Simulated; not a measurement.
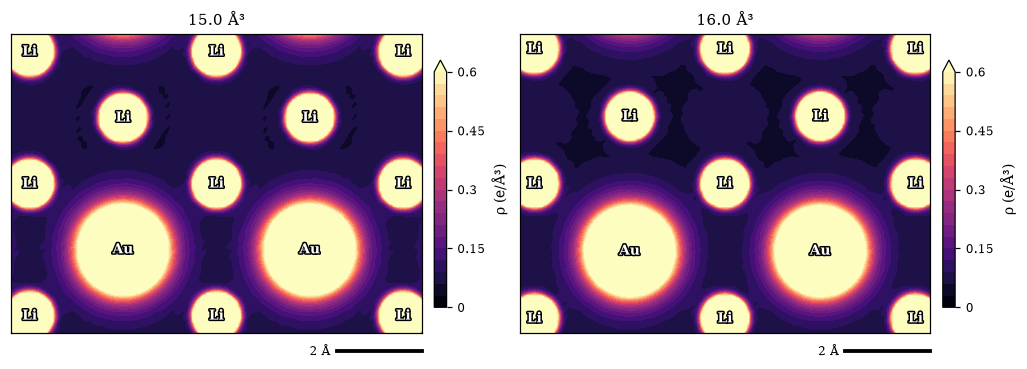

Li3Au. The valence electron density of cells scaled evenly to different volumes (given per atom above each panel), on the (11̄0) plane of each (indices in the axes of the cell below), at one length scale and on one colour scale.

Level of theory: DFT, PBEsol, PAW with the program's default frozen-core files, scalar-relativistic.

Core electrons are frozen (PAW), and the valence fields are smoothed inside the atomic spheres.

The largest cell:

```
Li Au
1.0
     0.00000    3.17187    3.17187
     3.17187    0.00000    3.17187
     3.17187    3.17187    0.00000
Li Au
3 1
Direct
  0.25000 0.25000 0.25000
  0.75000 0.75000 0.75000
  0.50000 0.50000 0.50000
  0.00000 0.00000 0.00000
```

| volume (Å³/atom) | Li–Au contact in the plane (Å) | ρ at its midpoint (e/Å³) | pressure (GPa) | 
| --- | --- | --- | --- |
| 15.02 | 2.692 | 0.248 | 0.0 | 
| 15.49 | 2.720 | ? | ? | 
| 15.96 | 2.747 | 0.223 | −1.9 | 

Question: Estimate the missing row, and compare with the calculation.

Answer: Over the known rows ln ρ falls by 1.93 per Å of Li–Au distance (the line through the two), which gives 0.235 e/Å³ at 2.720 Å; the calculation gives 0.234 e/Å³. For the pressure, a straight line in volume between the neighbouring rows gives −0.9 GPa; the calculation gives −1.0.

Run times: 3 timed runs behind this (inputs of 4 atoms) took 4.7 to 5.3 s of wall time each, on one thread of Arm Neoverse V2. Launch command: `dft run input.yaml --threads 1 --pin off --max-ram 4096MiB --backend cpu --events-out ev --progress --plain --runs-dir out`. The hosts were shared, so the times are rough. The program was a development build.
